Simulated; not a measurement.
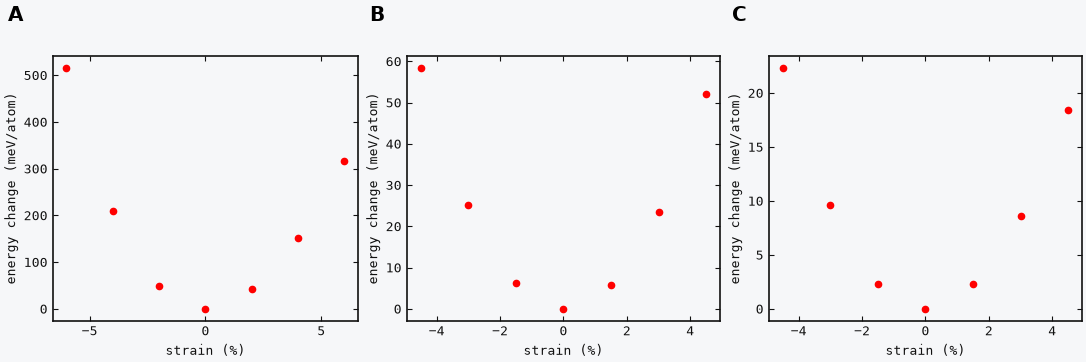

Each panel shows the energy change against strain for one of these solids: AlRu, Pm-3m (No. 221), 13.2 Å³/atom, strain kind uniaxial a; Hf₂S, P6_3/mmc (No. 194), 18.9 Å³/atom, strain kind biaxial ab; Rh, P6_3/mmc (No. 194), 13.6 Å³/atom, strain kind isotropic.

How it was computed, with an electronic-structure code: energy, stress and cell of a relaxed crystal along a series of strains, atoms and what the cell freedom names relaxed within the symmetry; stress is positive in compression; plane waves with PAW datasets, Γ-centred k mesh; energies extrapolated to zero smearing. Level: PBEsol, no spin polarisation.

Question: Match the panels to the solids.

Answer: A is Rh (energy change from 0 meV/atom to 516 meV/atom); B is Hf₂S (energy change from 0.00 meV/atom to 58.42 meV/atom); C is AlRu (energy change from 0.00 meV/atom to 22.33 meV/atom).

For Rh, limits of the calculation: far from the equilibrium volume; given cell holds a small stress on this mesh.

Wall-clock times with 2 to 6 atoms in the input: PBEsol single point (9 runs), 3.3 to 18 s each; PBEsol cell relaxation (12 runs), 38 s to 2.3 min each. They ran on one thread of various AMD EPYC, Arm Neoverse and Intel Xeon processors. Each time covers all that its run computed. The hosts were shared, and the program was a development build.
